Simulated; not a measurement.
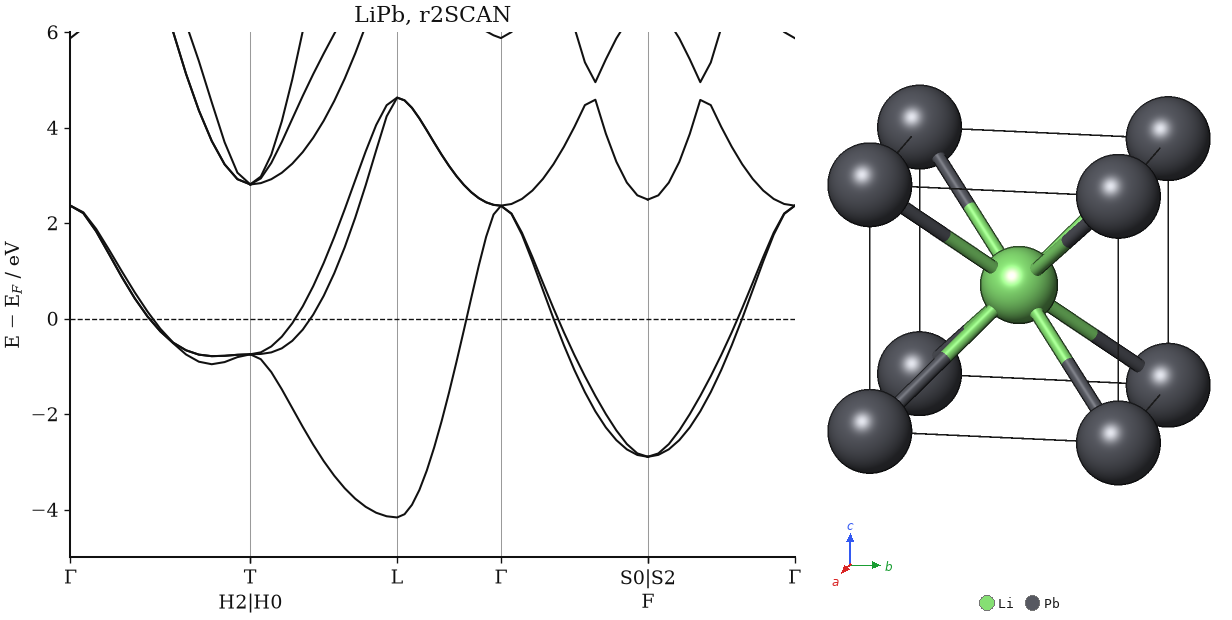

Band structure of LiPb, space group R-3m (No. 166), 2 atoms in the cell, beside the structure. Method: DFT r2SCAN, scalar-relativistic, plane waves, PAW, no spin polarisation, 12×12×12 k mesh, 500 eV cutoff. Energies are counted from the Fermi level.

A metal: 3 bands cross the Fermi level along this path. Bands cross the Fermi level on Γ–T, H0–L, L–Γ, Γ–S0 and F–Γ, and not on T–H2 and S2–F. At F the nearest levels lie 2.89 eV below and 2.49 eV above the Fermi level.

Spin-orbit coupling is left out, which matters for Pb.

The r2SCAN single point behind this (2 atoms in its input) took 19 s (wall time) on one thread of AMD EPYC 9R45 (Zen 5), with a peak memory of 0.66 GiB. The host was shared, so the time is rough. The program was a development build.
